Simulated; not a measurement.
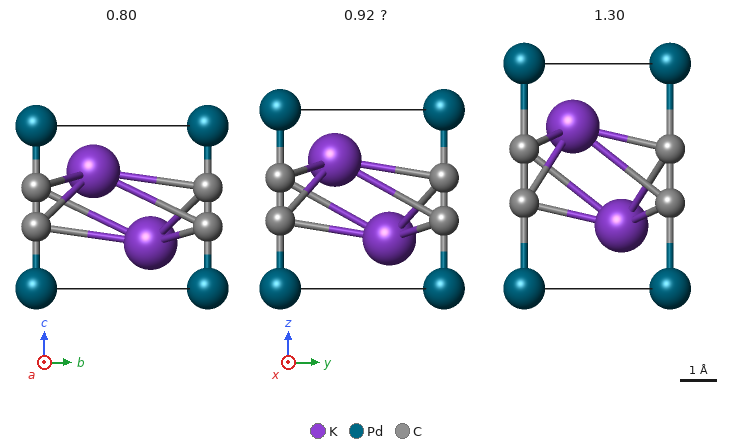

A scan of solid K₂PdC₂ (P-3m1): the ratio of the cell's length along z to its lengths across, counted as 1 for the reference, is changed at fixed volume (a c/a path), with the atoms kept at their fractional coordinates. x, y and z are the Cartesian axes of the input. The picture is a ball-and-stick view of the cell of the calculation, seen along the a axis.

Theory: DFT PBEsol, scalar-relativistic, plane waves, PAW. Settings: plane-wave cutoff 420 eV; k-point mesh 9 × 9 × 6; occupations gaussian; smearing width 0.05 eV; no spin polarisation. Energies (free energies at the smearing named) are counted from the cell as listed in its source, which wasn't relaxed.

```csv
axial ratio over its reference value,E − E(ref) (meV/atom)
0.80,781
0.85,383
0.92,?
0.96,19
1.00,0
1.05,29
1.10,100
1.20,320
1.30,589
```

### Estimate the missing energy from the other rows, and compare with the calculation.

A straight line between the two neighbours gives 151 meV/atom. A cubic through the four nearest rows (0.80, 0.85, 0.96, 1.00) gives, with Lagrange weights, (−0.1400)(781) + (0.4655)(383) + (0.9545)(19) + (−0.2800)(0) = 87 meV/atom. The calculation gives 89 meV/atom, so the cubic is 2 meV/atom too low and the straight line 62 meV/atom too high, as the curve bends upwards here.

The whole profile:

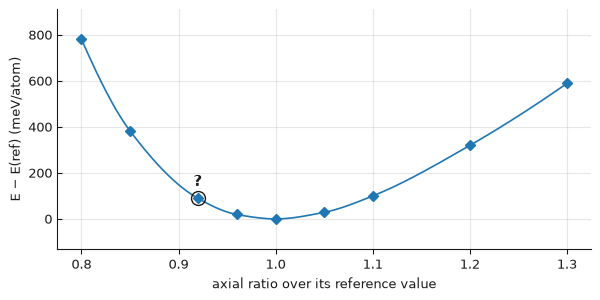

Timing: 9 of the runs behind this (PBEsol single point; inputs of 5 atoms) needed 11 to 13 s of wall time each (median 12 s), on one thread (processor not recorded). Launch command: `dft run input.yaml --threads 1 --pin off --max-ram 1228MiB --backend cpu --events-out ev --progress --plain --runs-dir out`. The program was a development build.
